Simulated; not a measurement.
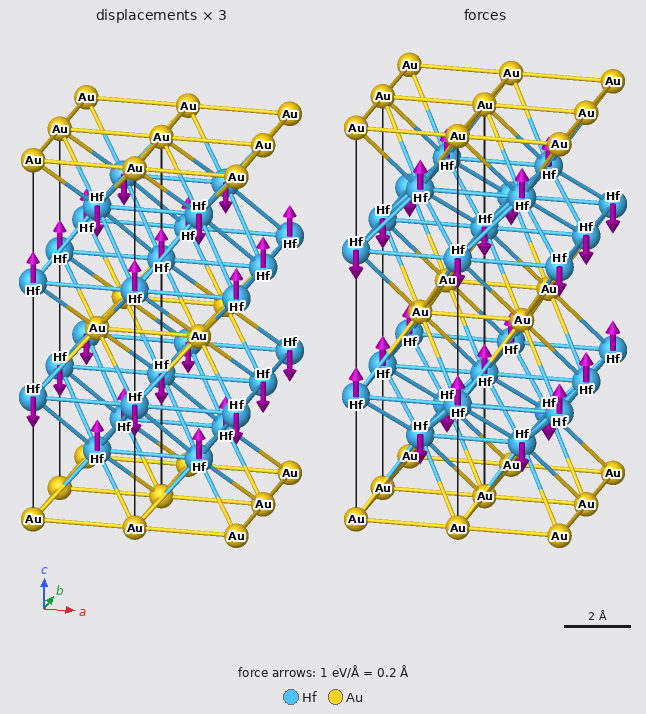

Left: a symmetric starting cell of Hf2Au, with purple arrows for the displacements applied to it (without the part that the change of the cell carries along). Right: the displaced structure with the computed forces. Besides, the cell is strained by +9.0 % along c and none across it (volume +9.1 %). The picture is a ball-and-stick view of the conventional cell (2 times the calculation's cell), repeated 2 × 2 × 1 with one cell outlined, seen from a free direction. Lengths and directions refer to the drawn axes.

Level of theory: DFT PBEsol, scalar-relativistic, plane waves, PAW. Settings: plane-wave cutoff 420 eV; k-point mesh 18 × 18 × 18; occupations gaussian; smearing width 0.1 eV; no spin polarisation.

Where do the forces point?

The Hf atoms are displaced by 0.33 Å relative to the cell. No relaxation follows. The starting cell wasn't computed here and needn't be at equilibrium, so the pressure needn't be due to the change alone. The pressure is −2.6 GPa (not all of it need come from the change, since the unchanged cell can be under pressure at this level too). The principal stresses (compression positive) are −3.3 GPa along c and −2.3 GPa across it. The largest forces, 4.8 eV/Å, act on 2 Hf atoms of the calculation's cell. The forces point straight back along the displacements (cosine −1.00). Some distances before and after: Au–Hf 2.944 → 3.284 Å, Hf–Hf 3.096 → 2.796 Å. The space group stays I4/mmm (No. 139).

Cost: the PBEsol single point behind this (3 atoms in its input) took 2.1 min of wall time on one thread (processor not recorded). The command was `dft run input.yaml --threads 1 --pin off --max-ram 1331MiB --backend cpu --events-out ev --progress --plain --runs-dir out`. The program was a development build.
